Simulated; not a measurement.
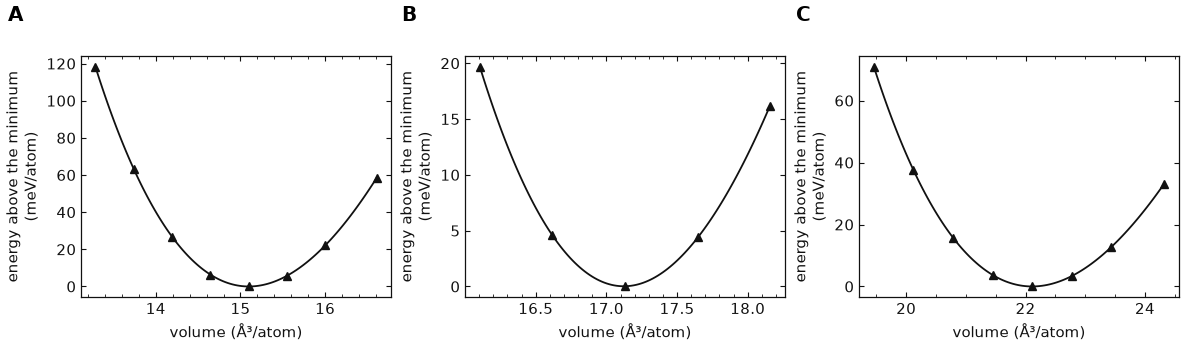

Each panel shows the energy above the minimum against volume for one of these solids: Ca₃PbO, Pm-3m (No. 221); Ti₃Si, P6_3/mmc (No. 194); YCu₂, Imma (No. 74).

Computed with an electronic-structure code: third-order Birch-Murnaghan fit to density functional energies at scaled volumes of the given relaxed cell, shape and atoms relaxed at each volume (as far as symmetry leaves them free); energies count from the fitted minimum; plane waves with PAW datasets, Γ-centred k mesh. Level: PBEsol, no spin polarisation.

Question: Which panel belongs to which solid?

Answer: A is Ti₃Si (energy above the minimum from 0.0 meV/atom to 118.4 meV/atom, V0 15.1 Å³/atom, B0 144 GPa); B is YCu₂ (energy above the minimum from 0.0 meV/atom to 19.7 meV/atom, V0 17.12 Å³/atom, B0 92.6 GPa); C is Ca₃PbO (energy above the minimum from 0.0 meV/atom to 71.0 meV/atom, V0 22.11 Å³/atom, B0 56.9 GPa).

For Ca₃PbO, limits of the calculation: the gap is small or closes, and spin-orbit coupling could change it.

Cost: 21 of the runs behind this (inputs of 5 to 8 atoms) took 2.7 s to 9.7 min of wall time each (median 17 s), on 1 to 2 threads of various Arm Neoverse and Intel Xeon processors. The hosts were shared, and the program was a development build.
